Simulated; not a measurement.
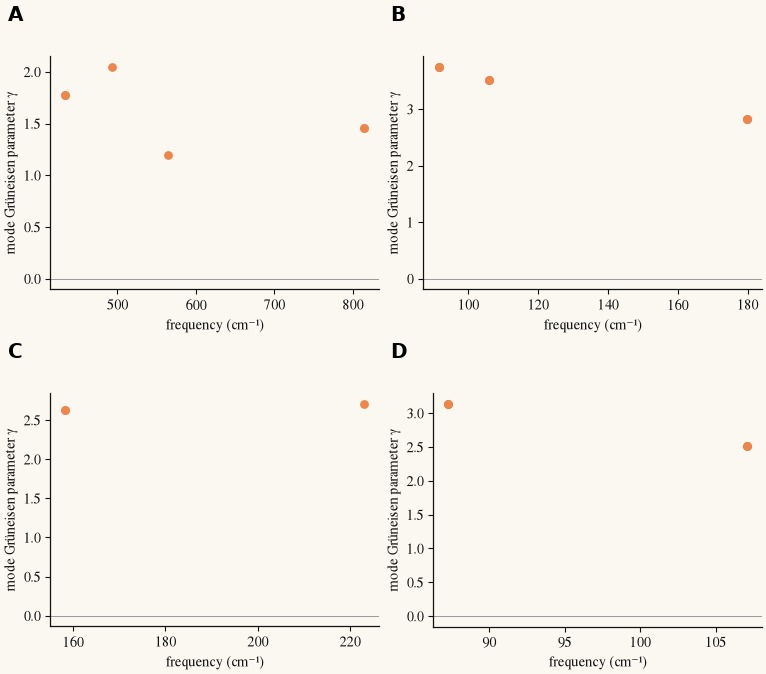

Each panel shows the mode Grüneisen parameters against frequency for one of these solids: NbB₂, P6/mmm (No. 191), 8.9 Å³/atom; NbRh, P4/mmm (No. 123), 15.0 Å³/atom; Sb₂Au, Fm-3m (No. 225), 25.3 Å³/atom; SnPt₃, Pm-3m (No. 221), 15.8 Å³/atom.

Calculation: mode Grüneisen parameters, minus d ln(frequency) over d ln(volume), from cells at 0.98 and 1.02 times the rest volume with shape and atoms relaxed, modes matched by rank; plane waves with PAW datasets, Γ-centred k mesh. Level: LDA, no spin polarisation.

Which panel belongs to which solid?

A is NbB₂ (modes from 433.5 to 814.7 cm⁻¹); B is SnPt₃ (modes from 91.5 to 179.8 cm⁻¹); C is NbRh (modes from 158.3 to 223.1 cm⁻¹); D is Sb₂Au (modes from 87.3 to 107.1 cm⁻¹).

For NbB₂, limits of the calculation: metal sensitive to the k mesh.

For NbRh, limits of the calculation: metal sensitive to the k mesh.

For Sb₂Au, limits of the calculation: metal sensitive to the k mesh.

For SnPt₃, limits of the calculation: metal sensitive to the k mesh.

Cost: 24 timed runs behind this needed 8.2 s to 4.6 min of wall time each (median 71 s), on one thread of various Arm Neoverse and Intel Xeon processors. The hosts were shared with other jobs. The program was a development build.
